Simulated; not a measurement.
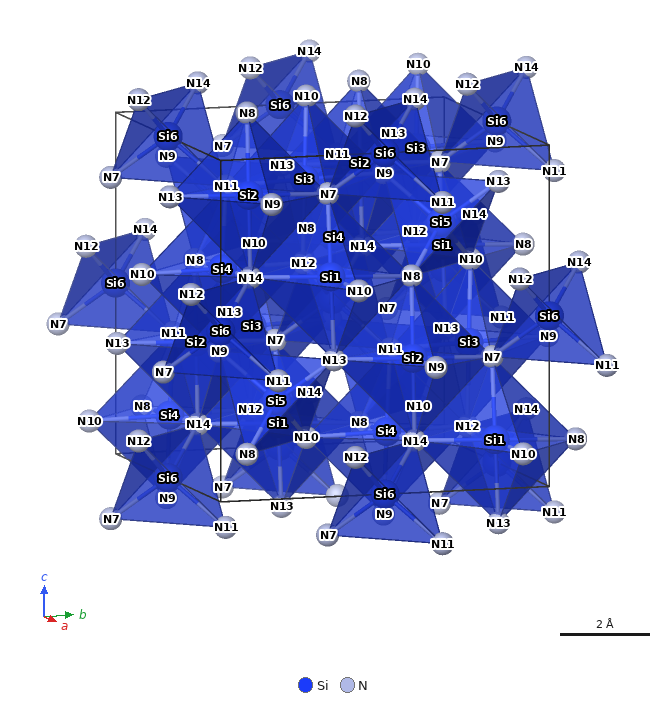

Figure 1. The input geometry of run 1 (polyhedral view of the cell 4 times as large as that of the calculation, set on its symmetry axes, seen slightly off an axis; polyhedra are completed across the faces of the cell; atoms are numbered from 1 in the order of the input). An atom can appear more than once, as a periodic image.

## What a change does: band-structure calculation on Si3N4

System: Si3N4 (Fd-3m, 14 atoms in the cell).
Method of run 1: DFT PBE, scalar-relativistic, plane waves, PAW, no spin polarisation.

The structure derives from a Materials Project entry. Text and figures count atoms from 1; the logs count them from 0 in places.

### Input file, run 1
```yaml
crystal:
  lattice:
    - [0.0, 3.8946186242, 3.8946186242]
    - [3.8946186242, 0.0, 3.8946186242]
    - [3.8946186242, 3.8946186242, 0.0]
  atoms:
    - { symbol: Si, position: [0.125, 0.125, 0.625] }
    - { symbol: Si, position: [0.125, 0.625, 0.125] }
    - { symbol: Si, position: [0.625, 0.125, 0.125] }
    - { symbol: Si, position: [0.125, 0.125, 0.125] }
    - { symbol: Si, position: [0.75, 0.75, 0.75] }
    - { symbol: Si, position: [0.5, 0.5, 0.5] }
    - { symbol: "N", position: [0.3675422895, 0.3675422895, 0.3675422895] }
    - { symbol: "N", position: [0.3526268684, 0.8824577105, 0.8824577105] }
    - { symbol: "N", position: [0.8824577105, 0.8824577105, 0.3526268684] }
    - { symbol: "N", position: [0.8824577105, 0.3526268684, 0.8824577105] }
    - { symbol: "N", position: [0.3675422895, 0.3675422895, 0.8973731316] }
    - { symbol: "N", position: [0.3675422895, 0.8973731316, 0.3675422895] }
    - { symbol: "N", position: [0.8824577105, 0.8824577105, 0.8824577105] }
    - { symbol: "N", position: [0.8973731316, 0.3675422895, 0.3675422895] }
basis:
  ecutwfc: 420
kpoints:
  mp_grid: { grid: [6, 6, 6] }
  band_path:
    path:
      - [[0.0, 0.0, 0.0], [0.5, 0.0, 0.5], [0.625, 0.25, 0.625]]
      - [[0.375, 0.375, 0.75], [0.0, 0.0, 0.0], [0.5, 0.5, 0.5], [0.5, 0.25, 0.75], [0.5, 0.0, 0.5]]
    npoints: 10
hamiltonian:
  xc: pbe
scf:
  occupations: { method: gaussian, width: 0.02 }
  n_extra_bands: 35
output:
  forces: true
  stress: true
  eigenvalues: true
  populations: true
  dos: { projected: true, de: 0.02, nscf_kmesh: { grid: [9, 9, 9] } }
  bader: false
  write_density: true
  write_potential: true
  elf: true
  volumetric_format: npy
```

Command:
```bash
dft run input.yaml --threads 4 --pin off --max-ram 10240MiB --backend cpu --events-out ev --progress --plain --runs-dir out
```

Hardware: 4 threads of Intel Xeon @ 2.50GHz (Skylake/Cascade Lake), 189 GiB of memory available, shared host.

### Output, shortened to warnings, some set-up lines, iterations and results (run 1)
```
Basis set: ecut = 420 eV, 2277 PW (Γ), exchange–correlation on 80×80×80 points (8 copies of the dense FFT grid, shifted against one another)
Symmetry: 48 space group operations
k-points: 16 of 216
Initial density: superposition of atomic densities (neutral atoms: chi_scale 0, normalization atom), corrected by the library's trained network
[...]
SCF iter   1: F=—  HF=-6899.809537 eV  |F-HF|=—  |Δ(HF+E_count)|=         —  Δρ=4.08e-3  dr2=3.22e-2  ethr=1.77e-3  ⟨swp⟩=5.9  Hψ=5286  notcnv=0  defer=82
SCF iter   2: F=—  HF=-6899.802252 eV  |F-HF|=—  |Δ(HF+E_count)|=   7.28e-3  Δρ=1.98e-3  dr2=8.69e-3  ethr=5.02e-5  ⟨swp⟩=2.0  Hψ=1353  notcnv=0  defer=452
SCF iter   3: F=—  HF=-6899.800812 eV  |F-HF|=—  |Δ(HF+E_count)|=   1.44e-3  Δρ=3.51e-4  dr2=1.49e-4  ethr=1.36e-5  ⟨swp⟩=2.0  Hψ=1075  notcnv=0  defer=463
SCF iter   4: F=—  HF=-6899.800789 eV  |F-HF|=—  |Δ(HF+E_count)|=   2.27e-5  Δρ=1.20e-4  dr2=8.10e-6  ethr=2.33e-7  ⟨swp⟩=2.1  Hψ=1028  notcnv=0  defer=463
SCF iter   5: F=—  HF=-6899.800710 eV  |F-HF|=—  |Δ(HF+E_count)|=   7.96e-5  Δρ=1.12e-5  dr2=8.58e-8  ethr=1.27e-8  ⟨swp⟩=2.2  Hψ=1040  notcnv=0  defer=463
SCF iter   6: F=-6899.800710 eV  HF=-6899.800710 eV  |F-HF|=9.38e-9  |Δ(HF+E_count)|=   1.21e-7  Δρ=2.53e-6  dr2=1.71e-8  ethr=1.34e-10  ⟨swp⟩=12.8  Hψ=7809  notcnv=0
SCF 1 converged in 6 iterations: F = -6899.800710 eV  dr2 = 1.71e-8
NSCF: frozen V_eff on 62 k-points
NSCF: frozen V_eff on 35 k-points
SCF converged after 6 iterations
Free energy (F): -6899.800710 eV
Harris-Foulkes:  -6899.800710 eV  (|F-HF|=9.38e-9)
Internal energy: -6899.800710 eV  (E = F + TS)
E sigma→0 (E₀):  -6899.800710 eV
Fermi energy:    12.640445 eV
--- Per-component energies (eV) ---
  E_band       = 270.749346
  E_kinetic    = 1360.229447
  E_local      = -1484.077621  (includes V_loc(G=0)·N_el)
  E_nonlocal   = 501.649309
  E_hartree    = 491.976639
  E_xc         = -831.423680
  E_vxc        = -919.179455  (∫ρ·V_xc dr)
  E_paw        = -4098.094776  (= ΣΔE_a)
  E_vpaw       = -171.823125  (= ΣTr[D̂ρ^β])
  E_aug_tail   = 0.000852  (compensation charges beyond the density's cutoff)
  E_ewald      = -2840.060881
  E_smearing   = -0.000000  (= −TS)
  E_closure    = 0.000000  (closes the sum)
  Σ components = -6899.800710   (vs F -6899.800710, Δ=0.00e0)
--- Forces (eV/Å), atoms counted from 1 ---
  atom   1  Si    -0.00000000     0.00000000     0.00000000
  atom   2  Si    -0.00000000     0.00000000     0.00000000
  atom   3  Si    -0.00000000     0.00000000    -0.00000000
  atom   4  Si    -0.00000000     0.00000000    -0.00000000
  atom   5  Si    -0.00000000    -0.00000000    -0.00000000
  atom   6  Si    -0.00000000    -0.00000000    -0.00000000
  atom   7  N     -0.00010170    -0.00010170    -0.00010170
  atom   8  N      0.00010170    -0.00010170    -0.00010170
  atom   9  N     -0.00010170    -0.00010170     0.00010170
  atom  10  N     -0.00010170     0.00010170    -0.00010170
  atom  11  N      0.00010170     0.00010170    -0.00010170
  atom  12  N      0.00010170    -0.00010170     0.00010170
  atom  13  N      0.00010170     0.00010170     0.00010170
  atom  14  N     -0.00010170     0.00010170     0.00010170
  max |Σ_I F_I| component: 1.03e-16 eV/Å
--- Stress (GPa, compression-positive) ---
        0.004174      -0.000000      -0.000000
       -0.000000       0.004174       0.000000
        0.000000       0.000000       0.004174
  P = ⅓ Tr σ = 0.0042 GPa (0.042 kbar)
--- Löwdin populations: 14 sites ---
  site symbol       q [e]
     0     Si      2.6808
     1     Si      2.6808
     2     Si      2.6808
     3     Si      2.6808
     4     Si      2.6370
     5     Si      2.6370
     6      N      5.8969
     7      N      5.8969
     8      N      5.8969
     9      N      5.8969
    10      N      5.8969
    11      N      5.8969
    12      N      5.8969
    13      N      5.8969
  spilling = 0.012925 (of n_electrons = 64.000000)
```

The input of run 2 differs as follows (lines with − go, lines with + come):
```diff
-  xc: pbe
+  xc: pbesol
```

How does run 2 compare with run 1?

The total energies belong to different methods, so their difference says nothing on which is more stable or more accurate. The gap on the mesh goes from 3.34 to 3.22 eV. The pressure goes from 0.00 to −5.28 GPa. The largest force goes from 0.000 to 0.056 eV/Å. The functional changes from PBE to PBEsol. Along LDA, PBEsol, PBE and RPBE the binding weakens and the preferred volume grows, so the same cell is under more pressure with the later ones. The number of SCF iterations is the same.

### Output, shortened to warnings, some set-up lines, iterations and results (run 2)
```
Basis set: ecut = 420 eV, 2277 PW (Γ), exchange–correlation on 80×80×80 points (8 copies of the dense FFT grid, shifted against one another)
Symmetry: 48 space group operations
k-points: 16 of 216
Initial density: superposition of atomic densities (neutral atoms: chi_scale 0, normalization atom), corrected by the library's trained network
[...]
SCF iter   1: F=—  HF=-6772.746841 eV  |F-HF|=—  |Δ(HF+E_count)|=         —  Δρ=1.35e-2  dr2=2.08e-1  ethr=1.77e-3  ⟨swp⟩=5.9  Hψ=5259  notcnv=0  defer=89
SCF iter   2: F=—  HF=-6772.693193 eV  |F-HF|=—  |Δ(HF+E_count)|=   5.36e-2  Δρ=5.89e-3  dr2=4.26e-2  ethr=3.26e-4  ⟨swp⟩=1.7  Hψ=1294  notcnv=0  defer=427
SCF iter   3: F=—  HF=-6772.680836 eV  |F-HF|=—  |Δ(HF+E_count)|=   1.24e-2  Δρ=8.10e-4  dr2=3.87e-4  ethr=6.65e-5  ⟨swp⟩=2.2  Hψ=1150  notcnv=0  defer=468
SCF iter   4: F=—  HF=-6772.680782 eV  |F-HF|=—  |Δ(HF+E_count)|=   5.36e-5  Δρ=1.78e-4  dr2=2.81e-5  ethr=6.04e-7  ⟨swp⟩=2.7  Hψ=1106  notcnv=0  defer=468
SCF iter   5: F=—  HF=-6772.680768 eV  |F-HF|=—  |Δ(HF+E_count)|=   1.42e-5  Δρ=1.85e-5  dr2=3.12e-7  ethr=4.40e-8  ⟨swp⟩=2.1  Hψ=1115  notcnv=0  defer=468
SCF iter   6: F=-6772.680768 eV  HF=-6772.680768 eV  |F-HF|=2.74e-9  |Δ(HF+E_count)|=   1.55e-7  Δρ=2.52e-6  dr2=7.11e-9  ethr=1.56e-10  ⟨swp⟩=14.5  Hψ=7719  notcnv=0
SCF 1 converged in 6 iterations: F = -6772.680768 eV  dr2 = 7.11e-9
NSCF: frozen V_eff on 62 k-points
NSCF: frozen V_eff on 35 k-points
SCF converged after 6 iterations
Free energy (F): -6772.680768 eV
Harris-Foulkes:  -6772.680768 eV  (|F-HF|=2.74e-9)
Internal energy: -6772.680768 eV  (E = F + TS)
E sigma→0 (E₀):  -6772.680768 eV
Fermi energy:    12.501526 eV
--- Per-component energies (eV) ---
  E_band       = 264.775255
  E_kinetic    = 1354.995609
  E_local      = -1476.388056  (includes V_loc(G=0)·N_el)
  E_nonlocal   = 503.257701
  E_hartree    = 485.497706
  E_xc         = -823.766518
  E_vxc        = -915.865914  (∫ρ·V_xc dr)
  E_paw        = -3976.631310  (= ΣΔE_a)
  E_vpaw       = -172.221347  (= ΣTr[D̂ρ^β])
  E_aug_tail   = 0.000826  (compensation charges beyond the density's cutoff)
  E_ewald      = -2840.060881
  E_core_change = 0.414155  (= ΣΔE_core)
  E_smearing   = -0.000000  (= −TS)
  E_closure    = -0.000000  (closes the sum)
  Σ components = -6772.680768   (vs F -6772.680768, Δ=0.00e0)
--- Forces (eV/Å), atoms counted from 1 ---
  atom   1  Si    -0.00000000     0.00000000    -0.00000000
  atom   2  Si    -0.00000000     0.00000000    -0.00000000
  atom   3  Si    -0.00000000     0.00000000     0.00000000
  atom   4  Si    -0.00000000     0.00000000    -0.00000000
  atom   5  Si     0.00000000     0.00000000    -0.00000000
  atom   6  Si     0.00000000    -0.00000000     0.00000000
  atom   7  N     -0.03254970    -0.03254970    -0.03254970
  atom   8  N      0.03254970    -0.03254970    -0.03254970
  atom   9  N     -0.03254970    -0.03254970     0.03254970
  atom  10  N     -0.03254970     0.03254970    -0.03254970
  atom  11  N      0.03254970     0.03254970    -0.03254970
  atom  12  N      0.03254970    -0.03254970     0.03254970
  atom  13  N      0.03254970     0.03254970     0.03254970
  atom  14  N     -0.03254970     0.03254970     0.03254970
  max |Σ_I F_I| component: 1.04e-16 eV/Å
--- Stress (GPa, compression-positive) ---
       -5.284859       0.000000       0.000000
        0.000000      -5.284859      -0.000000
        0.000000       0.000000      -5.284859
  P = ⅓ Tr σ = -5.2849 GPa (-52.849 kbar)
--- Löwdin populations: 14 sites ---
  site symbol       q [e]
     0     Si      2.7019
     1     Si      2.7019
     2     Si      2.7019
     3     Si      2.7019
     4     Si      2.6609
     5     Si      2.6609
     6      N      5.8789
     7      N      5.8789
     8      N      5.8789
     9      N      5.8789
    10      N      5.8789
    11      N      5.8789
    12      N      5.8789
    13      N      5.8789
  spilling = 0.013115 (of n_electrons = 64.000000)
```

### The two runs side by side

| quantity | run 1 | run 2 |
| --- | --- | --- |
| outcome | converged | converged |
| free energy per atom (eV) | −492.8429 | −483.7629 |
| gap on the mesh (eV) | 3.34 | 3.22 |
| pressure (GPa) | 0.00 | −5.28 |
| largest force (eV/Å) | 0.000 | 0.056 |
| SCF iterations | 6 | 6 |
| irreducible k-points | 16 | 16 |
| plane waves at Γ | 2277 | 2277 |
| wall time (shared host) | 18 s | 18 s |

For run 2: The cell is under a tension of 5.3 GPa at this level, so it is not at its volume of zero pressure.
